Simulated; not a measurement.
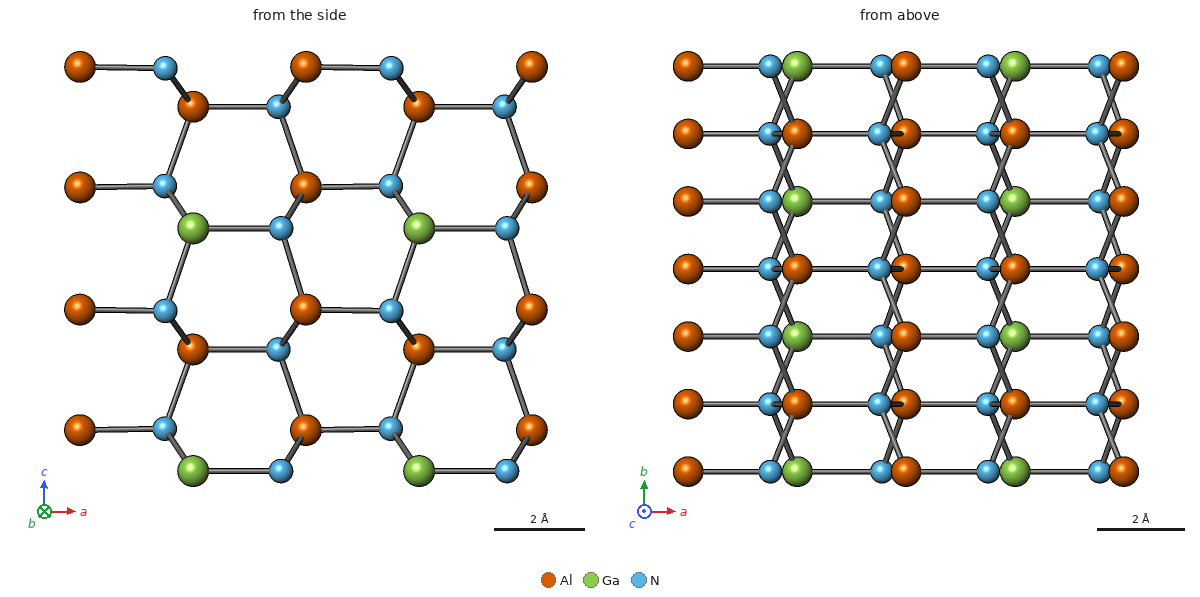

A ball-and-stick picture of a periodic slab, seen from the side and from above. The surface normal points up in side views; the vacuum is left out. 2×3 cells are drawn in the plane, with atoms at the edges repeated.

The cell holds 6 Al, 2 Ga, 8 N.

Which species face the vacuum on either side?

The top face ends in Al and N, the bottom face in Ga and N. The faces differ, so the slab can carry a dipole.

How far does the slab extend along the normal?

About 9 Å from the lowest to the highest atom.

Write the layer sequence, upper face first.

Eight planes: AlN / AlN / AlN / GaN / AlN / AlN / AlN / GaN.

The model was built from a structure listed in the Materials Project. The crystal was then opened or pressed together across a cut. A calculation with the program used it as input.

At this level of theory the run's own cell isn't at rest (forces up to 3.1 eV/Å), so its distances can differ from those at equilibrium, the more so the softer the solid.

Cost: the r2SCAN single point behind this (16 atoms in its input) took 46 s on 2 threads of Arm Neoverse V1, with a peak memory of 1 GiB. The host was shared with other jobs. The program was a development build.
